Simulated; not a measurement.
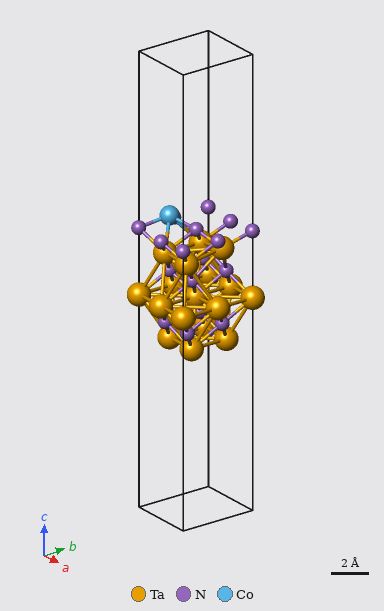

Crystal structure, ball-and-stick style, seen slightly off an axis. The lines enclose the simulation cell; boundary atoms appear with their images. Cell: a = 6.201 Å, b = 6.201 Å, c = 25.329 Å, α = 90.00°, β = 90.00°, γ = 120.00°.

It has the composition Ta$_{12}$CoN$_{12}$. Atoms per cell: 25 (12 Ta, 1 Co, 12 N). Within bonding distance, the neighbour counts come to Ta 12 to 18 (mean 14.8), Co 6 and N 3 to 6 (mean 5.2). Some metal-metal contacts may not be counted.

The structure comes from a structure based on an entry of the Crystallography Open Database, from which, or from its relaxed cell, a slab was cut and an adsorbate added. The atoms were relaxed in a fixed cell with the program, DFT PBE+D3(BJ), scalar-relativistic, plane waves, PAW, but for twelve held in place.

Some atoms or directions were held in place while the rest relaxed, and force components of up to 1.1 eV/Å remain.

The PBE+D3(BJ) relaxation behind this (25 atoms in its input) took 7.6 min on 4 threads of Intel Xeon Platinum 8488C (Sapphire Rapids), with a peak memory of 3.3 GiB. The host was shared, so the time is rough. The program was a development build.
